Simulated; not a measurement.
# La2NiO4: a changed input and its effect

System: La2NiO4 (7 atoms in the cell).
Method of run A: DFT, r2SCAN, plane waves, PAW, spin-polarised.

The structure derives from an entry of the Crystallography Open Database. Text and figures count atoms from 1; the logs count them from 0 in places.

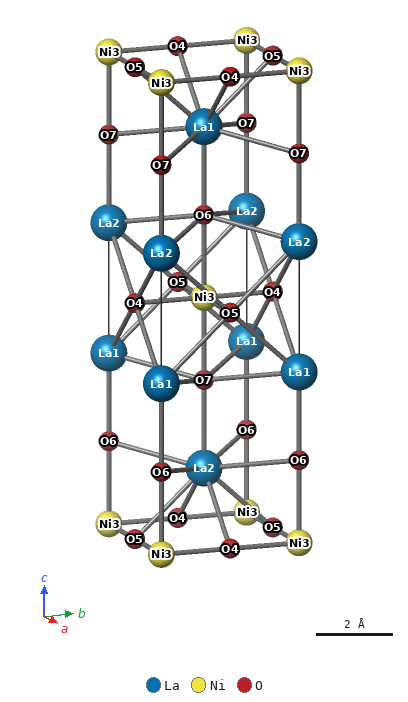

**Figure 1.** The structure as given in the input (ball-and-stick view of the cell 2 times as large as that of the calculation, set on its symmetry axes, seen slightly off an axis; atoms are numbered from 1 in the order of the input).

Input file, run A:
```yaml
crystal:
  lattice:
    - [-1.96385842, 1.96385842, 6.4477229]
    - [1.96385842, -1.96385842, 6.4477229]
    - [1.96385842, 1.96385842, -6.4477229]
  atoms:
    - { symbol: La, position: [0.3618, 0.3618, 0.0] }
    - { symbol: La, position: [0.6382, 0.6382, 0.0] }
    - { symbol: Ni, position: [0.0, 0.0, 0.0], spin: 1.6 }
    - { symbol: O, position: [0.5, 0.0, 0.5] }
    - { symbol: O, position: [0.0, 0.5, 0.5] }
    - { symbol: O, position: [0.175, 0.175, 0.0] }
    - { symbol: O, position: [0.825, 0.825, 0.0] }
kpoints:
  mp_grid: { grid: [6, 6, 6], shift: [0.5, 0.5, 0.5] }
magnetization:
  spin_polarized: true
scf:
  occupations: { method: fermi_dirac, width: 0.0252 }
hamiltonian:
  pseudopotentials: { kind: paw }
  xc: r2scan
basis:
  ecutwfc: 500
output:
  forces: true
  stress: true
  eigenvalues: true
```

Command:
```bash
dft run input.yaml --threads 1 --pin off --max-ram 2560MiB --backend cpu --events-out ev --progress --plain --runs-dir out
```

Hardware: 1 thread of Intel Xeon (Granite Rapids), 64 GiB of memory available, shared host.

Output, shortened to warnings, some set-up lines, iterations and results (run A):
```
Basis set: ecut = 500 eV, 2495 PW (Γ), FFT grids on a1+a3, a2+a3, a3, exchange–correlation on 120×120×216 points (64 copies of the dense FFT grid, shifted against one another)
Symmetry: 16 space group operations
k-points: 28 of 216
Initial density: superposition of atomic densities (chi_scale 0.1, normalization cell, long waves kept (reshape's long-wave potential 0.08 eV rms))
[...]
SCF iter   1: F=—  HF=-20656.267612 eV  |F-HF|=—  |Δ(HF+E_count)|=         —  Δρ=5.40e-2 (↑3.85e-2 ↓5.40e-2)  dr2=4.30e0  dr2_τ=2.15e-2  dr2_m=2.41e-1  M=1.536 μB ∫|m|=1.575 …
SCF iter   2: F=—  HF=-20657.614496 eV  |F-HF|=—  |Δ(HF+E_count)|=    1.35e0  Δρ=2.53e-2 (↑2.53e-2 ↓2.48e-2)  dr2=9.12e-1  dr2_τ=2.13e-2  dr2_m=1.23e-1  M=1.783 μB ∫|m|=1.845 …
SCF iter   3: F=—  HF=-20658.196070 eV  |F-HF|=—  |Δ(HF+E_count)|=   5.82e-1  Δρ=1.54e-2 (↑1.54e-2 ↓1.47e-2)  dr2=4.51e-1  dr2_τ=6.73e-3  dr2_m=1.14e-2  M=1.950 μB ∫|m|=2.014 …
SCF iter   4: F=—  HF=-20658.695904 eV  |F-HF|=—  |Δ(HF+E_count)|=   5.00e-1  Δρ=8.87e-3 (↑8.25e-3 ↓8.87e-3)  dr2=1.71e-1  dr2_τ=2.68e-3  dr2_m=1.30e-2  M=1.972 μB ∫|m|=2.048 …
SCF iter   5: F=—  HF=-20658.939685 eV  |F-HF|=—  |Δ(HF+E_count)|=         —  Δρ=4.31e-3 (↑3.81e-3 ↓4.31e-3)  dr2=4.03e-2  dr2_τ=3.29e-4  dr2_m=6.36e-3  M=1.972 μB ∫|m|=2.053 …
[... 9 lines ...]
SCF iter  15: F=—  HF=-20658.950205 eV  |F-HF|=—  |Δ(HF+E_count)|=   1.89e-7  Δρ=1.80e-5 (↑1.52e-5 ↓1.80e-5)  dr2=4.85e-7  dr2_τ=5.05e-9  dr2_m=1.47e-8  M=1.972 μB ∫|m|=2.054 …
SCF iter  16: F=—  HF=-20658.950205 eV  |F-HF|=—  |Δ(HF+E_count)|=   7.43e-7  Δρ=1.04e-5 (↑9.81e-6 ↓1.04e-5)  dr2=2.13e-7  dr2_τ=1.88e-9  dr2_m=1.67e-9  M=1.972 μB ∫|m|=2.054 …
SCF iter  17: F=—  HF=-20658.950206 eV  |F-HF|=—  |Δ(HF+E_count)|=   3.65e-7  Δρ=3.82e-6 (↑3.82e-6 ↓3.30e-6)  dr2=3.29e-8  dr2_τ=4.26e-10  dr2_m=1.04e-9  M=1.972 μB …
SCF iter  18: F=-20658.950206 eV  HF=-20658.950206 eV  |F-HF|=1.45e-8  |Δ(HF+E_count)|=   1.89e-8  Δρ=2.29e-6 (↑2.29e-6 ↓2.08e-6)  dr2=9.16e-9  dr2_τ=1.58e-10  dr2_m=8.52e-11 …
SCF 1 converged in 18 iterations: F = -20658.950206 eV  dr2 = 9.16e-9
this state was not tested for a lower state beside it, because the mixer in use, unlike msr1, does not test its closes by its own steps (another_mixer; see scf.mixing.algorithm and scf.lower_state_search)
SCF converged after 18 iterations
Magnetization: 1.9717 μB (32.9859 up, 31.0141 down)
Absolute magnetization: 2.0542 μB (∫|ρ↑−ρ↓|, with the PAW one-centre terms)
Spin contamination: 0.0089 ħ² per cell (⟨S²⟩ above its minimum at these occupations)
Per-site moments (μB) at R_I (Å): [(0.0004065290630459855, 0.9936585761190002), (0.00040652906304599137, 0.9936585761189997), (1.6094339630492174, 0.81009159825), (0.09061178980554745, 0.81009159825), (0.0906117898055472, 0.81009159825), (0.0626662746911509, 0.9308899936875), (0.06266627469115121, …
Free energy (F): -20658.950206 eV
Harris-Foulkes:  -20658.950206 eV  (|F-HF|=1.45e-8)
Internal energy: -20658.949861 eV  (E = F + TS)
E sigma→0 (E₀):  -20658.950033 eV
Entropy (-TS):   -0.000345 eV (-0.049 meV/atom)
Fermi energy:    13.420267 eV
--- Per-component energies (eV) ---
  E_band       = -414.314886
  E_kinetic    = 1357.819766
  E_local      = -7399.550051  (includes V_loc(G=0)·N_el)
  E_nonlocal   = 1024.659906
  E_hartree    = 3122.109240
  E_xc         = -636.441405
  E_vxc        = -858.780158  (∫ρ·V_xc dr)
  E_paw        = -13160.660125  (= ΣΔE_a)
  E_vpaw       = -834.101557  (= ΣTr[D̂ρ^β])
  E_aug_tail   = 0.004434  (compensation charges beyond the density's cutoff)
  E_vtau       = 51.412857  (kinetic-family band-sum trace: ∫τ·v_τ [+ j·A + Jᵃ·Aᵃ] dr)
  E_ewald      = -4966.600818
  E_core_change = -0.290807  (= ΣΔE_core)
  E_smearing   = -0.000345  (= −TS)
  E_closure    = -0.000000  (closes the sum)
  Σ components = -20658.950206   (vs F -20658.950206, Δ=0.00e0)
--- Forces (eV/Å), atoms counted from 1 ---
  atom   1  La    -0.00000000     0.00000000     0.62719688
  atom   2  La    -0.00000000     0.00000000    -0.62719688
  atom   3  Ni    -0.00000000     0.00000000    -0.00000000
  atom   4  O      0.00000000     0.00000000     0.00000000
  atom   5  O      0.00000000     0.00000000     0.00000000
  atom   6  O      0.00000000     0.00000000     0.42360825
  atom   7  O      0.00000000    -0.00000000    -0.42360825
  max |Σ_I F_I| component: 1.67e-16 eV/Å
--- Stress (GPa, compression-positive) ---
       -7.143414       0.000000      -0.000000
        0.000000      -7.143414      -0.000000
        0.000000       0.000000     -10.440720
  P = ⅓ Tr σ = -8.2425 GPa (-82.425 kbar)
```

The input of run B differs as follows (lines with − go, lines with + come):
```diff
-  mp_grid: { grid: [6, 6, 6], shift: [0.5, 0.5, 0.5] }
+  mp_grid: { grid: [6, 6, 6], shift: [0, 0, 0] }
+  initial_density: { chi_scale: 0.3 }
```

How does run B compare with run A?

The free energy of run B is 0.06 meV per atom lower, which comes mainly from the change of mesh; a solver setting shouldn't move a converged energy. The SCF takes 17 iterations against 18. The irreducible k-points go from 28 to 30.

Output, shortened to warnings, some set-up lines, iterations and results (run B):
```
Basis set: ecut = 500 eV, 2495 PW (Γ), FFT grids on a1+a3, a2+a3, a3, exchange–correlation on 120×120×216 points (64 copies of the dense FFT grid, shifted against one another)
Symmetry: 16 space group operations
k-points: 30 of 216
Initial density: superposition of atomic densities (chi_scale 0.3, normalization cell, long waves kept (reshape's long-wave potential 0.22 eV rms))
[...]
SCF iter   1: F=—  HF=-20794.497935 eV  |F-HF|=—  |Δ(HF+E_count)|=         —  Δρ=6.70e-1 (↑6.70e-1 ↓6.38e-1)  dr2=2.43e3  dr2_τ=7.39e0  dr2_m=5.52e-1  M=1.743 μB ∫|m|=2.001 …
SCF iter   2: F=—  HF=-20677.448174 eV  |F-HF|=—  |Δ(HF+E_count)|=    1.17e2  Δρ=1.56e-1 (↑1.56e-1 ↓1.21e-1)  dr2=5.75e1  dr2_τ=7.71e0  dr2_m=5.04e-1  M=1.500 μB ∫|m|=1.566 …
SCF iter   3: F=—  HF=-20673.643198 eV  |F-HF|=—  |Δ(HF+E_count)|=    3.80e0  Δρ=1.06e-1 (↑1.06e-1 ↓9.92e-2)  dr2=3.15e1  dr2_τ=1.53e-1  dr2_m=8.32e-2  M=1.643 μB ∫|m|=1.693 …
SCF iter   4: F=—  HF=-20665.768368 eV  |F-HF|=—  |Δ(HF+E_count)|=    7.87e0  Δρ=6.69e-2 (↑6.69e-2 ↓6.47e-2)  dr2=1.33e1  dr2_τ=3.94e-2  dr2_m=2.31e-3  M=1.724 μB ∫|m|=1.786 …
SCF iter   5: F=—  HF=-20659.170565 eV  |F-HF|=—  |Δ(HF+E_count)|=    6.60e0  Δρ=1.86e-2 (↑1.64e-2 ↓1.86e-2)  dr2=7.14e-1  dr2_τ=7.29e-3  dr2_m=2.03e-2  M=1.958 μB ∫|m|=2.026 …
[... 8 lines ...]
SCF iter  14: F=—  HF=-20658.950603 eV  |F-HF|=—  |Δ(HF+E_count)|=   7.69e-6  Δρ=3.08e-5 (↑3.08e-5 ↓3.06e-5)  dr2=2.44e-6  dr2_τ=1.95e-8  dr2_m=5.23e-9  M=1.972 μB ∫|m|=2.053 …
SCF iter  15: F=—  HF=-20658.950604 eV  |F-HF|=—  |Δ(HF+E_count)|=   9.65e-7  Δρ=1.10e-5 (↑9.18e-6 ↓1.10e-5)  dr2=1.65e-7  dr2_τ=2.11e-9  dr2_m=2.12e-9  M=1.972 μB ∫|m|=2.053 …
SCF iter  16: F=—  HF=-20658.950605 eV  |F-HF|=—  |Δ(HF+E_count)|=   2.56e-7  Δρ=5.67e-6 (↑5.51e-6 ↓5.67e-6)  dr2=5.89e-8  dr2_τ=5.13e-10  dr2_m=1.86e-10  M=1.972 μB …
SCF iter  17: F=-20658.950605 eV  HF=-20658.950605 eV  |F-HF|=7.89e-9  |Δ(HF+E_count)|=   1.45e-7  Δρ=3.66e-6 (↑3.62e-6 ↓3.66e-6)  dr2=3.11e-8  dr2_τ=1.30e-10  dr2_m=1.30e-10 …
SCF 1 converged in 17 iterations: F = -20658.950605 eV  dr2 = 3.11e-8
the search or the solves at the SCF's close seem to have found levels that the self-consistency loop had missed (the run counts 1). By its estimate they hold under 1e-12 electrons; where the run keeps them, the occupations were computed again with them
this state was not tested for a lower state beside it, because the mixer in use, unlike msr1, does not test its closes by its own steps (another_mixer; see scf.mixing.algorithm and scf.lower_state_search)
SCF converged after 17 iterations
Magnetization: 1.9723 μB (32.9861 up, 31.0139 down)
Absolute magnetization: 2.0538 μB (∫|ρ↑−ρ↓|, with the PAW one-centre terms)
Spin contamination: 0.0064 ħ² per cell (⟨S²⟩ above its minimum at these occupations)
Per-site moments (μB) at R_I (Å): [(0.0004879195482239722, 0.9936585761190002), (0.0004879195482240414, 0.9936585761189997), (1.6094269601117863, 0.81009159825), (0.09060288380700314, 0.81009159825), (0.09060288380700288, 0.81009159825), (0.06265203930491678, 0.9308899936875), (0.06265203930491714, …
Free energy (F): -20658.950605 eV
Harris-Foulkes:  -20658.950605 eV  (|F-HF|=7.89e-9)
Internal energy: -20658.950570 eV  (E = F + TS)
E sigma→0 (E₀):  -20658.950587 eV
Entropy (-TS):   -0.000035 eV (-0.005 meV/atom)
Fermi energy:    13.410744 eV
--- Per-component energies (eV) ---
  E_band       = -414.323440
  E_kinetic    = 1357.819507
  E_local      = -7399.525373  (includes V_loc(G=0)·N_el)
  E_nonlocal   = 1024.649023
  E_hartree    = 3122.089418
  E_xc         = -636.442857
  E_vxc        = -858.782143  (∫ρ·V_xc dr)
  E_paw        = -13160.653096  (= ΣΔE_a)
  E_vpaw       = -834.097368  (= ΣTr[D̂ρ^β])
  E_aug_tail   = 0.004434  (compensation charges beyond the density's cutoff)
  E_vtau       = 51.412875  (kinetic-family band-sum trace: ∫τ·v_τ [+ j·A + Jᵃ·Aᵃ] dr)
  E_ewald      = -4966.600818
  E_core_change = -0.290807  (= ΣΔE_core)
  E_smearing   = -0.000035  (= −TS)
  E_closure    = 0.000000  (closes the sum)
  Σ components = -20658.950605   (vs F -20658.950605, Δ=0.00e0)
--- Forces (eV/Å), atoms counted from 1 ---
  atom   1  La     0.00000000     0.00000000     0.62645727
  atom   2  La     0.00000000     0.00000000    -0.62645727
  atom   3  Ni    -0.00000000     0.00000000     0.00000000
  atom   4  O      0.00000000     0.00000000     0.00000000
  atom   5  O      0.00000000     0.00000000     0.00000000
  atom   6  O      0.00000000     0.00000000     0.42354425
  atom   7  O      0.00000000     0.00000000    -0.42354425
  max |Σ_I F_I| component: 5.55e-17 eV/Å
--- Stress (GPa, compression-positive) ---
       -7.145470      -0.000000       0.000000
       -0.000000      -7.145470      -0.000000
        0.000000       0.000000     -10.443852
[...]
```

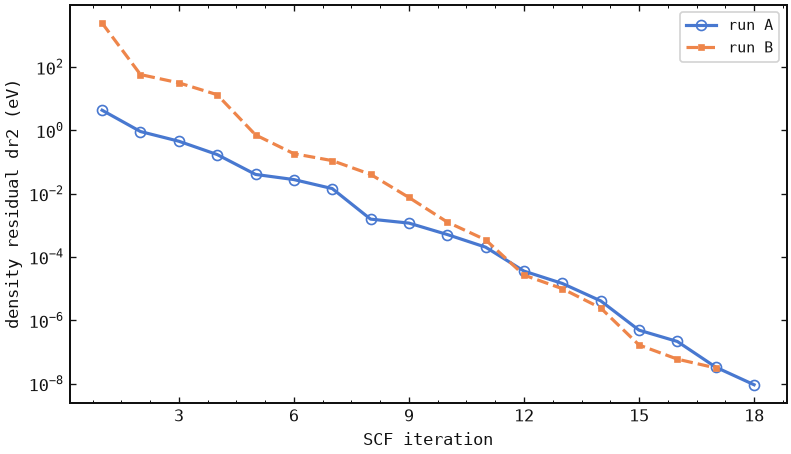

**Figure 2.** Convergence of the two runs: density residual dr2 against the SCF iteration. Run A takes 18 iterations in all, and run B takes 17.

The two runs side by side:

```tsv
quantity	run A	run B
outcome	converged	converged
free energy per atom (eV)	−2951.2786	−2951.2787
net moment of the cell (μB)	1.97	1.97
absolute moment of the cell (μB)	2.05	2.05
pressure (GPa)	−8.24	−8.24
largest force (eV/Å)	0.627	0.626
SCF iterations	18	17
irreducible k-points	28	30
plane waves at Γ	2495	2495
wall time (shared host)	27 s	38 s
```

For both runs: Warnings: no lower state was ruled out. The cell is under a tension of 8.2 GPa at this level, so it is not at its volume of zero pressure.
